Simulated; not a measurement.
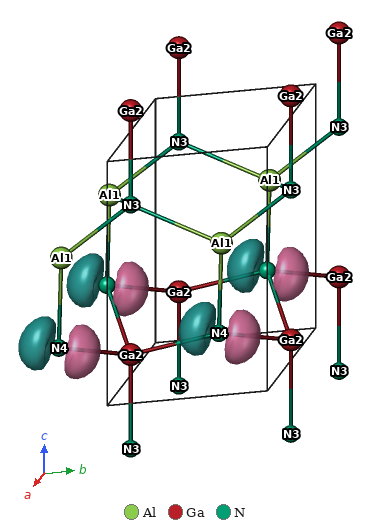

AlGaN$_{2}$: one atom of the 4-atom cell (and its periodic copies) was moved a little. Density after less density before, teal at +0.15 and pink at −0.15 e/Å³, seen at an oblique angle; cell a = 3.15 Å, b = 3.15 Å, c = 5.10 Å, α = 90.00°, β = 90.00°, γ = 120.00°. The lobes lie largely inside the PAW sphere, where the density is a smoothed one.

Space group P3m1. The cell comes from a database of computed structures, not from a measurement.

Method: DFT r2SCAN, scalar-relativistic, plane waves, PAW.

Q: Find the displaced atom and its direction.

A: N4 moved towards the teal lobe, to the left in the picture. In the run the shift was 0.05 Å roughly along [−1 −2 0] in the axes of the cell drawn.

Q: What restoring force does the calculation give for this move?

A: The force on it changes by 0.78 eV/Å along the move, against it: a stiffness of about 16 eV/Å² for this sublattice shift.

Run times: 95 s (moved atom) and 47 s (base cell), on 2 threads of Arm Neoverse N1 (shared host).
